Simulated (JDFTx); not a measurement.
**A series of single points on BN**

System: BN (F-43m, 2 atoms in the cell).
Method: Kohn-Sham DFT of a periodic cell, RPBE, PseudoDojo-SR-PBE-0.5-standard, no spin polarisation (JDFTx 1.7.0 (patched build)).

The 7 runs differ only in the geometry, by an even scaling of the cell at fixed fractional positions. The structure derives from a Materials Project entry.

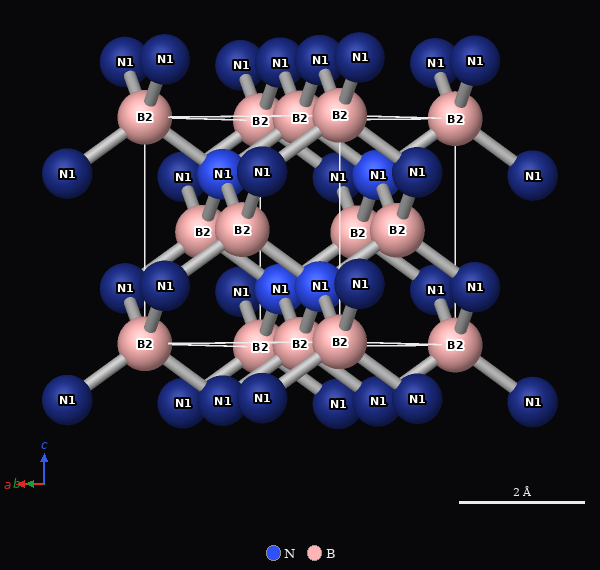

Figure 1. The structure of run 4 (ball-and-stick view of the cell 4 times as large as that of the calculation, set on its symmetry axes, seen at an oblique angle; neighbours outside the cell are drawn fainter; atoms are numbered from 1 in the order of the input).

### Input of run 4
```
include BN.lattice
coords-type Lattice
include BN.ionpos

ion-species pseudo/N.upf
ion-species pseudo/B.upf
elec-cutoff 42 336
elec-ex-corr gga-x-rpbe gga-c-pbe
kpoint-folding 13 13 13
elec-smearing Fermi 0.0018374661
elec-n-bands 9
electronic-SCF nIterations 100 energyDiffThreshold 1e-09
electronic-minimize nIterations 30 energyDiffThreshold 1e-7
forces-output-coords Cartesian

dump-name run.$VAR
dump End Ecomponents EigStats BandEigs Kpoints Forces Stress
```

### File BN.lattice of run 4
```
lattice \
    0.0000000000     3.4260753537     3.4260753537 \
    3.4260753537     0.0000000000     3.4260753537 \
    3.4260753537     3.4260753537     0.0000000000
```

### File BN.ionpos of run 4
```
ion N      0.2500000000     0.2500000000     0.2500000000 1
ion B      0.0000000000     0.0000000000     0.0000000000 1
```

Command:
```bash
jdftx -c 1 -i BN.in -o BN.out
```

Run 3 differs from it as follows:
```diff
-    0.0000000000     3.4260753537     3.4260753537 \
-    3.4260753537     0.0000000000     3.4260753537 \
-    3.4260753537     3.4260753537     0.0000000000
+    0.0000000000     3.4030808665     3.4030808665 \
+    3.4030808665     0.0000000000     3.4030808665 \
+    3.4030808665     3.4030808665     0.0000000000
```

### Results, with one run withheld

```tsv
run	volume per atom (Å³)	free energy per atom, from the lowest run given (meV)	pressure (GPa)	gap on the mesh (eV)
1	5.602	29.56	26.62	4.77
2	5.721	13.28	17.29	4.74
3	5.840	?	?	?
4	5.959	0.00	1.06	4.69
5	6.078	1.88	−6.00	4.66
6	6.198	8.76	−12.41	4.64
7	6.317	20.19	−18.25	4.61
```

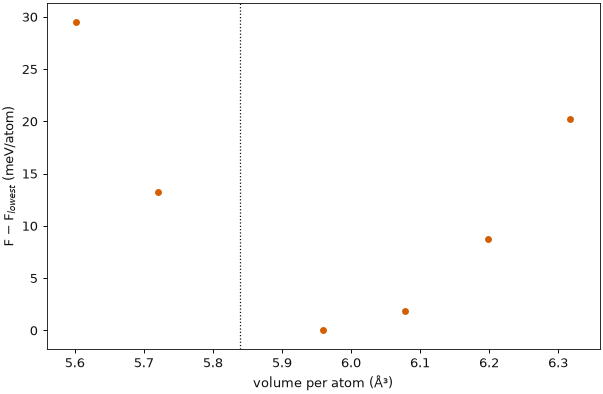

Figure 2. Free energy per atom of the runs given; the dotted line marks run 3.

What should run 3 give?

A cubic polynomial in V^(−2/3) (the Birch–Murnaghan form), fitted to the 6 runs given, misses them by at most 0.02 meV per atom. With x = V^(−2/3) − 0.30386 Å⁻², it reads F = −0.043783 + 70.579 x + 1.661e+05 x² − 65330 x³ (meV per atom). At run 3 it gives 3.63 meV per atom, and the run itself gives 3.62. The slope of the fit gives a pressure −dF/dV of 8.81 GPa there, and the run prints 8.79 GPa. The fit has its minimum at 5.976 Å³ per atom, where V d²F/dV² gives 365 GPa: the bulk modulus at this level, since symmetry fixes the shape and the positions. The gap on the mesh goes, without turning, from 4.77 eV in run 1 to 4.61 eV in run 7; run 3 has 4.71 eV. These are gaps of this functional on this mesh, which can miss the band edges; they aren't the measured gap.

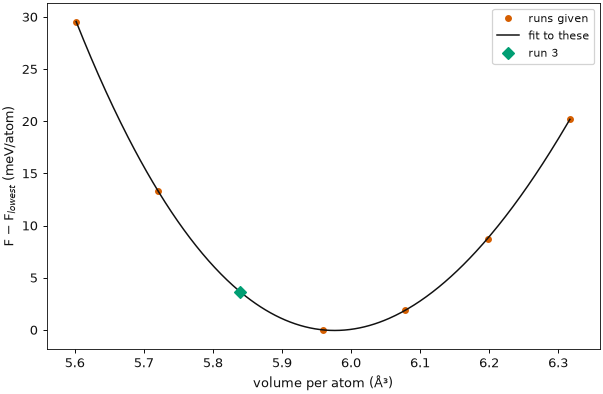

Figure 3. The fit and the withheld run.

### Some lines of the output (run 3)
```
[...]
unit cell volume = 78.8219
     Etot =      -12.9005030235532878
        F =      -12.9005030235532896
	HOMO-LUMO gap: +0.173246
	Optical gap  : +0.328715 at state 0 ( [ +0.000000 +0.000000 +0.000000 ] spin 0 )
```

Cost: 7 timed runs behind this (RPBE equation of state; inputs of 2 atoms) took 21 to 24 s of wall time each (median 22 s), on one thread of Arm Neoverse V2. The hosts were shared, so the times are rough.
